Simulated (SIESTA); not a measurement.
## ZnS: 7 runs along one coordinate

System: ZnS (F-43m, 2 atoms in the cell).
Method: Kohn-Sham DFT of a periodic cell, PBE, PseudoDojo 0.5 stringent NC, numerical atomic orbitals, no spin polarisation (SIESTA 5.4.2).

The 7 runs differ only in the geometry, by an even scaling of the cell at fixed fractional positions. The structure derives from an entry of the Crystallography Open Database.

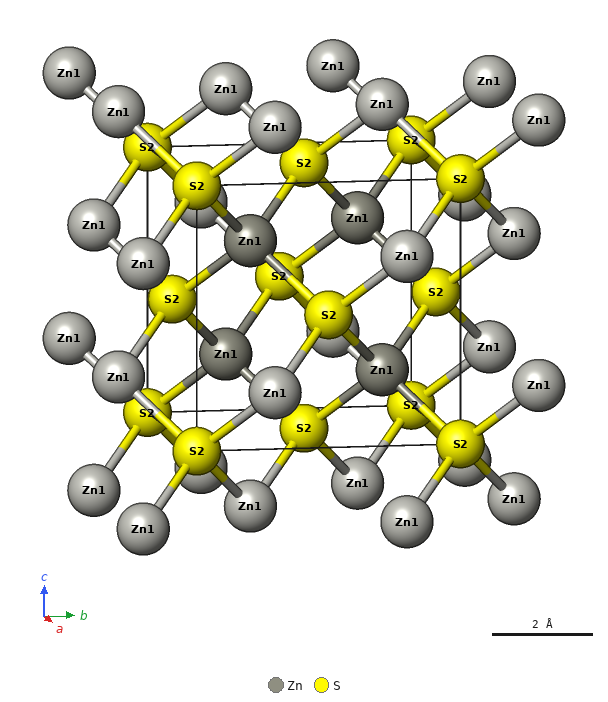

Figure 1. The structure of run 4 (ball-and-stick view of the cell 4 times as large as that of the calculation, set on its symmetry axes, seen slightly off an axis; neighbours outside the cell are drawn fainter; atoms are numbered from 1 in the order of the input).

**Input of run 4**
```
SystemName                      ZnS
SystemLabel                     ZnS
NumberOfSpecies                 2
NumberOfAtoms                   2
%block ChemicalSpeciesLabel
  1  30 Zn
  2  16 S
%endblock ChemicalSpeciesLabel

LatticeConstant                 1.0 Ang
%block LatticeVectors
     0.0000000000     2.7020000000     2.7020000000
     2.7020000000     0.0000000000     2.7020000000
     2.7020000000     2.7020000000     0.0000000000
%endblock LatticeVectors
AtomicCoordinatesFormat         Fractional
%block AtomicCoordinatesAndAtomicSpecies
     0.7500000000     0.7500000000     0.7500000000  1  Zn
     0.0000000000     0.0000000000     0.0000000000  2  S
%endblock AtomicCoordinatesAndAtomicSpecies

%block kgrid.MonkhorstPack
    9   0   0  0.0
    0   9   0  0.0
    0   0   9  0.0
%endblock kgrid.MonkhorstPack
XC.Functional                   GGA
XC.Authors                      PBE
PAO.BasisSize                   DZP
PAO.EnergyShift                 0.002 Ry
Mesh.Cutoff                     800 Ry
OccupationFunction              FD
ElectronicTemperature           0.05 eV
MaxSCFIterations                120
SCF.MustConverge                false
SCF.Mixer.Method                Pulay
SCF.Mixer.Weight                0.25
SCF.Mixer.History               8
SCF.DM.Tolerance                5.0e-05
SCF.H.Tolerance                 1.0e-03 eV
WriteForces                     true
Charge.Mulliken                 end
```

Command:
```bash
siesta < ZnS.fdf > ZnS.out 2>&1
```

Run 3 differs from it as follows:
```diff
-     0.0000000000     2.7020000000     2.7020000000
-     2.7020000000     0.0000000000     2.7020000000
-     2.7020000000     2.7020000000     0.0000000000
+     0.0000000000     2.6838652254     2.6838652254
+     2.6838652254     0.0000000000     2.6838652254
+     2.6838652254     2.6838652254     0.0000000000
```

**Results, with one run withheld**

| run | volume per atom (Å³) | free energy per atom, from the lowest run given (meV) | pressure (GPa) | gap on the mesh (eV) |
| --- | --- | --- | --- | --- |
| 1 | 18.543 | 55.16 | 9.27 | 3.13 |
| 2 | 18.938 | 34.82 | 7.12 | 3.01 |
| 3 | 19.332 | ? | ? | ? |
| 4 | 19.727 | 9.69 | 3.56 | 2.76 |
| 5 | 20.121 | 2.94 | 1.87 | 2.65 |
| 6 | 20.516 | 0.00 | 0.55 | 2.53 |
| 7 | 20.910 | 0.49 | −0.77 | 2.42 |

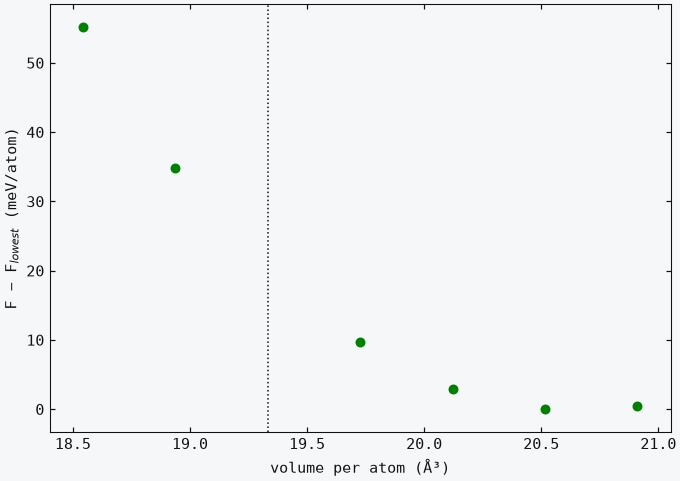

Figure 2. Free energy per atom of the runs given; the dotted line marks run 3.

Fit the runs given and predict run 3.

A cubic polynomial in V^(−2/3) (the Birch–Murnaghan form), fitted to the 6 runs given, misses them by at most 0.22 meV per atom. With x = V^(−2/3) − 0.13680 Å⁻², it reads F = 8.7064 + 4408.3 x + 5.5943e+05 x² + 2.2127e+06 x³ (meV per atom). At run 3 it gives 19.98 meV per atom, and the run itself gives 20.13. The slope of the fit gives a pressure −dF/dV of 5.14 GPa there, and the run prints 4.95 GPa. The two needn't agree exactly: the fit is approximate, and the printed stress carries an error of its own. The fit has its minimum at 20.672 Å³ per atom, where V d²F/dV² gives 64.7 GPa: the bulk modulus at this level, since symmetry fixes the shape and the positions. The gap on the mesh goes, without turning, from 3.13 eV in run 1 to 2.42 eV in run 7; run 3 has 2.88 eV. These are gaps of this functional on this mesh, which can miss the band edges; they aren't the measured gap.

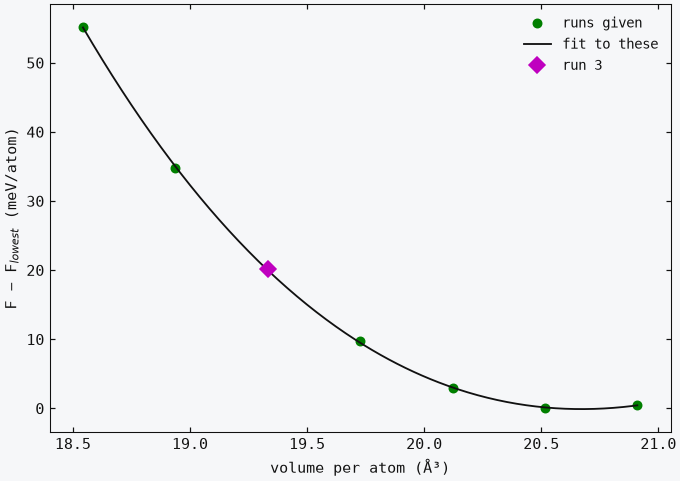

Figure 3. The fit and the withheld run.

**Some lines of the output (run 3)**
```
[...]
outcell: Cell volume (Ang**3)        :     38.6645
stepf: Fermi-Dirac step function
siesta: Etot    =     -5977.529353
siesta: FreeEng =     -5977.529353
        iscf     Eharris(eV)        E_KS(eV)     FreeEng(eV)     dDmax    Ef(eV) dHmax(eV)
siesta: E_KS(eV) =            -5987.9319
siesta: E_KS - E_eggbox =     -5987.9319
siesta: Etot    =     -5987.931947
siesta: FreeEng =     -5987.931947
siesta:         Fermi =      -2.643802
siesta: Cell volume =         38.664474 Ang**3
    Orbital volume contribution        =           1.252447 eV
```

Notes: Points of doubt noted for this run: valence orbitals made in semicore potential. With a small basis of atomic orbitals these values can differ much from converged plane-wave results.

Run times: 7 timed runs behind this (PBE single point; inputs of 2 atoms) took 18 to 24 s of wall time each (median 21 s), on one thread of Arm Neoverse V1. Launch command of the longest: `siesta ZnS.fdf > ZnS.out 2>&1`. The hosts were shared with other jobs, which can slow a run.
